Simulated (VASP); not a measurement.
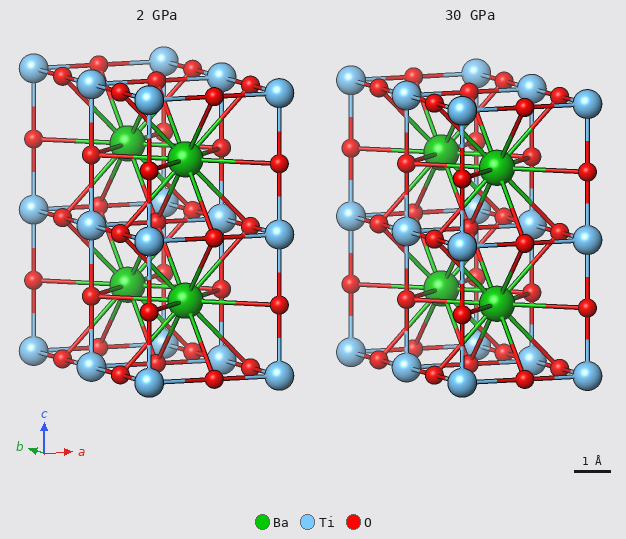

Solid BaTiO3 (set up in Pm-3m), relaxed (cell and atoms) at several target pressures. The picture shows the first and the last member. The picture is a ball-and-stick view of the cell of the calculation, repeated 1 × 2 × 2 with one cell outlined, seen slightly off an axis.

Computed with VASP 6.6.1: PBEsol, VASP PAW PBE potentials, recommended. Set-up: plane-wave cutoff 600 eV; k-point mesh 5 × 5 × 5; occupations fermi-dirac; smearing width 0.05 eV; no spin polarisation.

```tsv
pressure (GPa)	volume (Å³/atom)	a (Å)
2	12.503	3.969
5	12.315	3.949
10	12.022	3.917
20	?	?
30	11.140	3.819
```

Question: One row is withheld. What does the calculation give there?

Answer: A parabola through three neighbouring rows (5, 10, 30) gives, with Lagrange weights, (−0.8000)(12.315) + (1.5000)(12.022) + (0.3000)(11.140) = 11.523 Å³/atom. The calculation gives 11.538 Å³/atom (a = 3.864 Å). The estimate is 0.015 Å³/atom too low. From the first member to the last: Ba–Ti 3.437 → 3.307 Å, Ba–O 2.806 → 2.700 Å, O–Ti 1.984 → 1.909 Å.

The whole series:

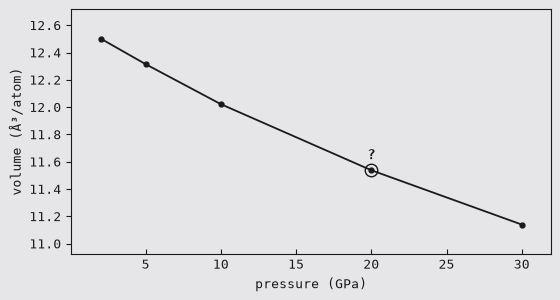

Cost: 5 timed runs behind this (PBEsol cell relaxation; inputs of 5 atoms) needed 28 to 54 s of wall time each (median 33 s), on one MPI rank of AMD EPYC 9R45 (Zen 5). Launch command: `mpirun -np 1 vasp_std > vasp.out`. The hosts were shared, so the times are rough.
